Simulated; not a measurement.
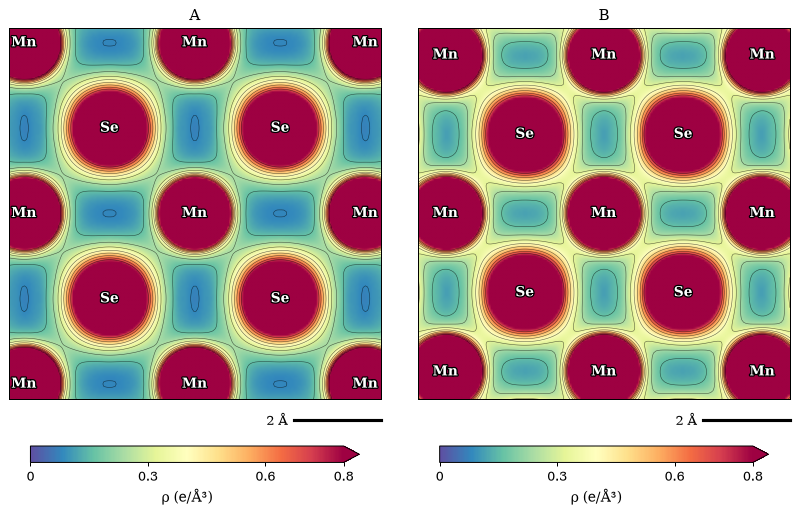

MnSe. The valence charge density (pseudo) of two cells that differ in size, on the (101) plane of each (indices in the axes of the calculation cell), at one length scale and on one colour scale: A has 21.4 Å³ an atom and B 17.1.

The calculation used an electronic-structure code, DFT PBE, scalar-relativistic, plane waves, PAW.

Core electrons are frozen (PAW), and the valence fields are smoothed inside the atomic spheres.

The larger cell:

```xyz
2
Lattice="0.0000 2.7778 2.7778 2.7778 0.0000 2.7778 2.7778 2.7778 0.0000" Properties=species:S:1:pos:R:3 pbc="T T T"
Mn    0.0000    0.0000    0.0000
Se    2.7778    2.7778    2.7778
```

The smaller cell: a = 3.647 Å, b = 3.647 Å, c = 3.647 Å, α = 60.00°, β = 60.00°, γ = 60.00°.

Question: What changes from the larger cell to the smaller?

Answer: From the larger cell to the smaller, the shortest Mn–Se contact goes from 2.78 to 2.58 Å, and the density at its midpoint from 0.26 to 0.36 e/Å³; the pressure goes from −4.0 to 9 GPa; the largest moment (Mn) goes from 4.4 to 3.9 μB.

Cost: of two timed runs behind this (PBE single point; inputs of 2 atoms), the shorter took 14 s of wall time and the longer 18 s, on one thread of Arm Neoverse V1. The hosts were shared, so the times are rough. The program was a development build.
